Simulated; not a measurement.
Consider NbAs₂.

Space group C2/m; the calculation finds a residual pressure of about −2 GPa at this fixed cell.

Input file:

```
crystal:
  lattice:
    - [0.0, -3.396, 0.0]
    - [-4.684, -1.698, 0.0]
    - [-0.8530700972, -1.698, -6.79325968]
  atoms:
    - { symbol: Nb, position: [0.1574, 0.8817, 0.8035] }
    - { symbol: Nb, position: [0.8426, 0.1183, 0.1965] }
    - { symbol: As, position: [0.4059, 0.2966, 0.8916] }
    - { symbol: As, position: [0.5941, 0.7034, 0.1084] }
    - { symbol: As, position: [0.86, 0.752, 0.528] }
    - { symbol: As, position: [0.14, 0.248, 0.472] }
basis:
  ecutwfc: 500
  fft_grid_basis: typed
kpoints:
  mp_grid: { grid: [12, 12, 12] }
hamiltonian:
  xc: pbesol
  pseudopotentials: { kind: paw }
scf:
  occupations: { method: gaussian, width: 0.05 }
output:
  forces: true
  stress: true
  eigenvalues: true
  bader: true
  write_density: true
  volumetric_format: npy
  elf: true
```

Run with:

```sh
dft run input.yaml --threads 2 --pin off --max-ram 4096MiB --backend cpu --events-out ev --progress --plain --runs-dir out
```

The picture shows the conventional cell (a = 9.37 Å, b = 3.40 Å, c = 7.80 Å, α = 90.00°, β = 119.42°, γ = 90.00°).

All numbers below come from an electronic-structure code, DFT PBEsol, scalar-relativistic, plane waves, PAW.

How does the converged density differ from a superposition of free atoms?

As–As (2.44 Å): Δρ is +0.12 e/Å³ at the midpoint, where it peaks: a build-up of bond charge.
- As–Nb (2.66 Å): Δρ is +0.09 e/Å³ at the midpoint, with a peak of 0.1 e/Å³ 1.1 Å from As: bond charge of a polar bond.
- Nb–Nb (3.04 Å): Δρ is +0.04 e/Å³ at the midpoint.
- Over the whole cell, outside the masked cores, the largest gain, 0.12 e/Å³, lies 1.1 Å from an arsenic nucleus and 1.6 Å from a niobium one, and the largest loss lies at the edge of the masked core of Nb.
- In all about 0.26 e an atom is rearranged against the free atoms.
- Bader charges: Nb +1.12 and As −0.71 to −0.42 e.

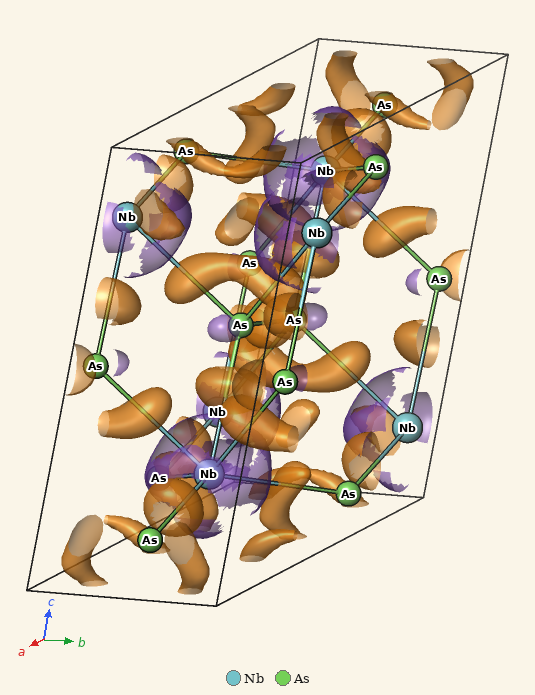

Computed deformation density: orange surfaces at +0.06 and purple ones at −0.06 e/Å³, in the conventional cell seen slightly off an axis (the regions close to the nuclei are left out).

Cores are masked to 1.0 Å (Nb) and 0.8 Å (As).

The plotted fields are those of the smooth pseudo-waves, so they aren't physical inside the PAW spheres.

The run behind this (6 atoms in its input) took 4.2 min (wall time) on 2 threads of Arm Neoverse N1. The host was shared, and the program was a development build.
